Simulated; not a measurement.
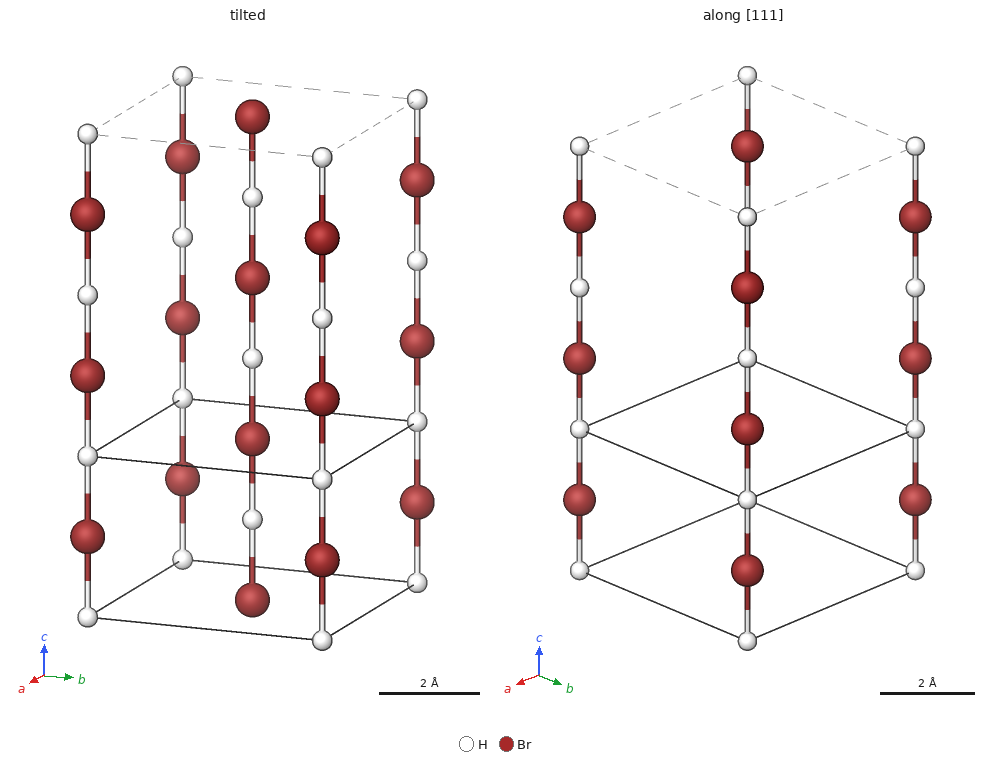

Structure drawing (ball-and-stick), viewed slightly off an axis and along [111]. The solid frame is a single conventional unit cell within a 1×1×3 block. Cell: a = 5.083 Å, b = 5.083 Å, c = 3.338 Å, α = 90.00°, β = 90.00°, γ = 90.00°.

Its composition is HBr. Space group: I4/mmm (No. 139). Lattice: body-centred tetragonal. It has 4 atoms to the cell (2 H, 2 Br). H is coordinated by two Br in a linear arrangement at about 1.7 Å. Each Br has two H in a linear arrangement at about 1.7 Å. The bonds build HBr chains along [001].

The cell started as a structure as deposited in the Crystallography Open Database. Earlier steps of the study may have refined or changed the cell and positions. A calculation with the program used it as input.

The run behind this (2 atoms in its input) took 2.3 min (wall time) on 2 threads of AMD EPYC 7R13 (Zen 3), with a peak memory of 1.4 GiB. The host was shared, and the program was a development build.
